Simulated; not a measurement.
## Electronic structure of VW15Se32 (cell with a defect) in real space

The calculation's input:

```
crystal:
  lattice:
    - [1.6395048625, 8.5191171635, 7.0056146714]
    - [8.1975243127, -2.8397057211, -7.0056146714]
    - [-8.1975243127, 2.8397057211, -7.0056146714]
  atoms:
    - { symbol: V, position: [0.375, 0.25, 0.125], spin: 2.0 }
    - { symbol: W, position: [0.25, 0.5, 0.75] }
    - { symbol: W, position: [0.25, 1.0, 0.25] }
    - { symbol: W, position: [0.5, 0.5, 0.0] }
    - { symbol: W, position: [0.5, 1.0, 0.5] }
    - { symbol: W, position: [0.75, 1.0, 0.75] }
    - { symbol: W, position: [0.0, 1.0, 0.0] }
    - { symbol: W, position: [0.375, 0.75, 0.625] }
    - { symbol: W, position: [0.625, 0.75, 0.875] }
    - { symbol: W, position: [0.625, 0.25, 0.375] }
    - { symbol: W, position: [0.875, 0.75, 0.125] }
    - { symbol: W, position: [0.875, 0.25, 0.625] }
    - { symbol: W, position: [0.125, 0.25, 0.875] }
    - { symbol: W, position: [0.75, 0.5, 0.25] }
    - { symbol: W, position: [0.0, 0.5, 0.5] }
    - { symbol: W, position: [0.125, 0.75, 0.375] }
    - { symbol: Se, position: [0.3333333333, 0.2130546985, 0.8797213652] }
    - { symbol: Se, position: [0.2083333333, 0.4630546985, 0.5047213652] }
    - { symbol: Se, position: [0.2083333333, 0.9630546985, 0.0047213652] }
    - { symbol: Se, position: [0.4583333333, 0.4630546985, 0.7547213652] }
    - { symbol: Se, position: [0.4583333333, 0.9630546985, 0.2547213652] }
    - { symbol: Se, position: [0.7083333333, 0.9630546985, 0.5047213652] }
    - { symbol: Se, position: [0.9583333333, 0.9630546985, 0.7547213652] }
    - { symbol: Se, position: [0.3333333333, 0.7130546985, 0.3797213652] }
    - { symbol: Se, position: [0.5833333333, 0.7130546985, 0.6297213652] }
    - { symbol: Se, position: [0.5833333333, 0.2130546985, 0.1297213652] }
    - { symbol: Se, position: [0.8333333333, 0.7130546985, 0.8797213652] }
    - { symbol: Se, position: [0.8333333333, 0.2130546985, 0.3797213652] }
    - { symbol: Se, position: [0.0833333333, 0.2130546985, 0.6297213652] }
    - { symbol: Se, position: [0.7083333333, 0.4630546985, 0.0047213652] }
    - { symbol: Se, position: [0.9583333333, 0.4630546985, 0.2547213652] }
    - { symbol: Se, position: [0.0833333333, 0.7130546985, 0.1297213652] }
    - { symbol: Se, position: [0.3333333333, 0.9536119682, 0.6202786348] }
    - { symbol: Se, position: [0.2083333333, 0.2036119682, 0.2452786348] }
    - { symbol: Se, position: [0.2083333333, 0.7036119682, 0.7452786348] }
    - { symbol: Se, position: [0.4583333333, 0.2036119682, 0.4952786348] }
    - { symbol: Se, position: [0.4583333333, 0.7036119682, 0.9952786348] }
    - { symbol: Se, position: [0.7083333333, 0.7036119682, 0.2452786348] }
    - { symbol: Se, position: [0.9583333333, 0.7036119682, 0.4952786348] }
    - { symbol: Se, position: [0.3333333333, 0.4536119682, 0.1202786348] }
    - { symbol: Se, position: [0.5833333333, 0.4536119682, 0.3702786348] }
    - { symbol: Se, position: [0.5833333333, 0.9536119682, 0.8702786348] }
    - { symbol: Se, position: [0.8333333333, 0.4536119682, 0.6202786348] }
    - { symbol: Se, position: [0.8333333333, 0.9536119682, 0.1202786348] }
    - { symbol: Se, position: [0.0833333333, 0.9536119682, 0.3702786348] }
    - { symbol: Se, position: [0.7083333333, 0.2036119682, 0.7452786348] }
    - { symbol: Se, position: [0.9583333333, 0.2036119682, 0.9952786348] }
    - { symbol: Se, position: [0.0833333333, 0.4536119682, 0.8702786348] }
  host:
    lattice:
      - [3.2790097251, 0.0, 0.0]
      - [-1.6395048626, 2.8397057211, 0.0]
      - [0.0, 0.0, 7.0056146714]
    atoms:
      - { symbol: W, position: [0.0, 0.0, 0.0] }
      - { symbol: Se, position: [0.3333333333, 0.6666666667, 0.2405572697] }
      - { symbol: Se, position: [0.3333333333, 0.6666666667, 0.7594427303] }
basis:
  ecutwfc: 420
  xc_grid: 2
kpoints:
  mp_grid: { grid: [2, 2, 2], shift: [0.5, 0.5, 0.5] }
hamiltonian:
  xc: pbe
  dispersion: d3bj
scf:
  occupations: { method: gaussian, width: 0.01 }
output:
  forces: true
  stress: false
  eigenvalues: true
  populations: true
  charged_corrections:
    defect_position: [0.375, 0.25, 0.125]
    epsilon: [[14.1909, 0.0, 0.0], [0.0, 14.1909, 0.0], [0.0, 0.0, 5.3021]]
  write_density: true
  write_potential: true
  elf: true
  volumetric_format: npy
magnetization:
  spin_polarized: true
relax:
  adjacent_minimum: "off"
  f_tol: 0.025
  max_steps: 45
```

Command:

```sh
dft run input.yaml --threads 4 --pin off --max-ram 10240MiB --backend cpu --events-out ev --progress --plain --runs-dir out
```

The fields are those of the run's last geometry, not of the input's.

The program warned that a starting moment wasn't kept; spin-polarised, but the moments vanished.

Theory: DFT PBE+D3(BJ), scalar-relativistic, plane waves, PAW.

The density is the valence pseudo-density of a PAW calculation; it isn't the true density close to the nuclei.

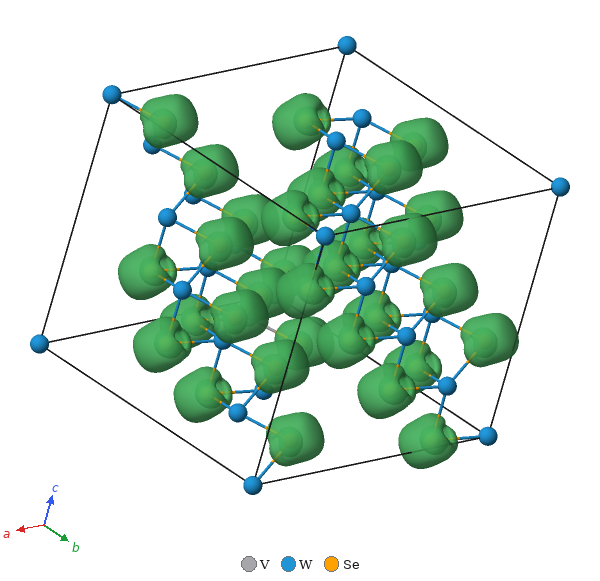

Figure 1. Isosurface of the ELF at 0.7 (green), seen at an oblique angle. Core shells and regions of very low density are left out. Sticks mark near contacts.

### What do the ELF domains correspond to?

At this value the surface marks out 32 regions wrapped around Se (the valence shell of each), counted in one cell of 48 atoms. Regions shared between cells count once.


V–Se (2.48 Å): the ELF is about 0.55 at the midpoint. W–Se (2.53 Å): the ELF is about 0.55 at the midpoint.

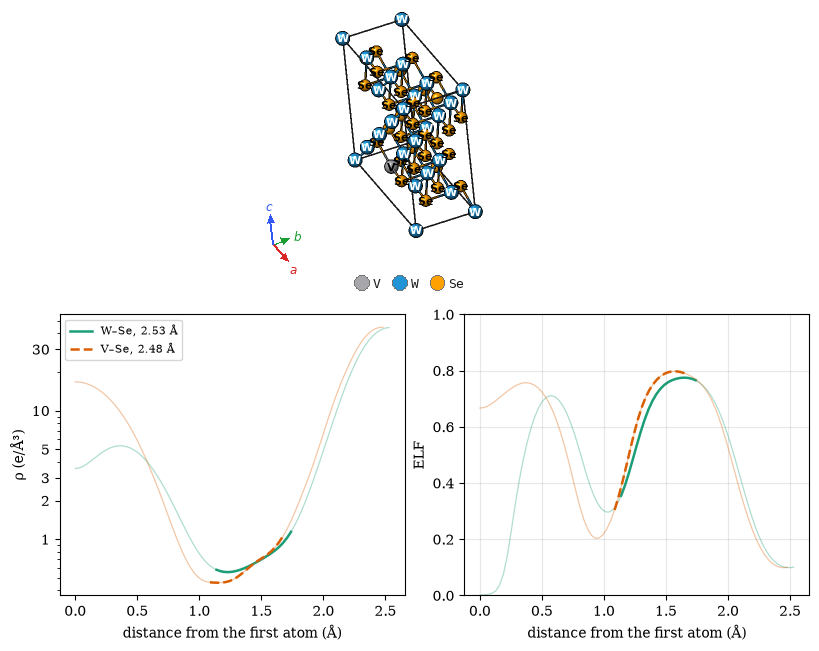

Figure 2. Valence electron density and ELF along straight lines between neighbouring atoms. Thin, pale parts lie inside the atomic spheres. The structure is drawn too.

### Compare the contacts.

W–Se (2.53 Å): ρ at the midpoint is about 0.56 e/Å³; the ELF is about 0.55 at the midpoint.
V–Se (2.48 Å): ρ is about 0.47 e/Å³ halfway; the ELF is about 0.55 at the midpoint.

### Does the calculation make it a metal, or give it a gap?

It has no gap at the Fermi level in this calculation.
